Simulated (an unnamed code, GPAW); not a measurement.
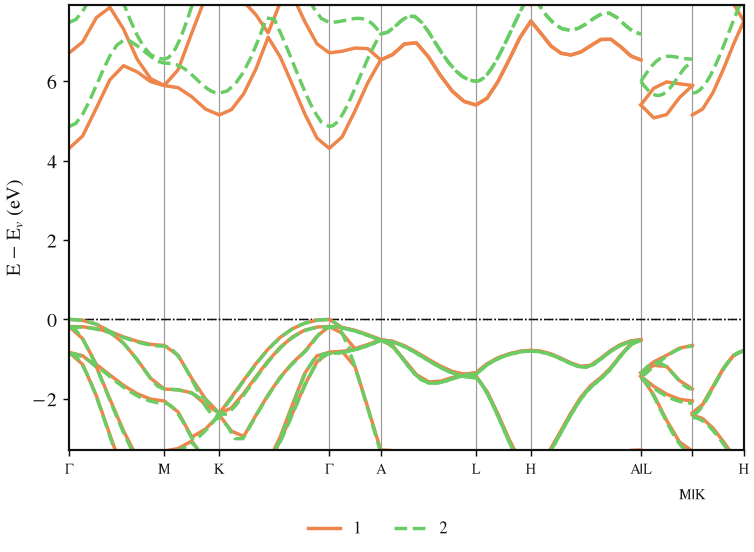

Band structures of wurtzite AlN, space group P6_3mc (No. 186), 4 atoms in the cell (a = 3.113 Å, c = 4.981 Å (hexagonal axes)), by two methods on the same cell. Each is counted from its own valence-band top.

> Which curve is which? The methods: r2SCAN (unnamed code), BP86 (GPAW).

1 is BP86 (GPAW); 2 is r2SCAN (unnamed code). BP86 (GPAW) gives a gap of 4.31 eV along the path and r2SCAN (unnamed code) gives a gap of 4.86 eV along the path.

Settings. BP86 (GPAW): PAW data sets generated in the run's folder for this functional, no spin polarisation, no spin-orbit coupling, 7×7×4 k mesh, 800 eV cutoff, Fermi-Dirac smearing of 0.05 eV (GPAW). r2SCAN (unnamed code): unnamed-code PAW, no spin polarisation, no spin-orbit coupling, 10×10×6 k mesh, 500 eV cutoff, Fermi-Dirac smearing of 0.05 eV (unnamed code).

The two runs differ in program as well. The cell is at −1 GPa in r2SCAN (unnamed code) and 5 GPa in BP86 (GPAW). LDA, GGA and most meta-GGA functionals understate gaps. r2SCAN (unnamed code): the PAW data sets were made with another functional.

The unnamed code was a development build.
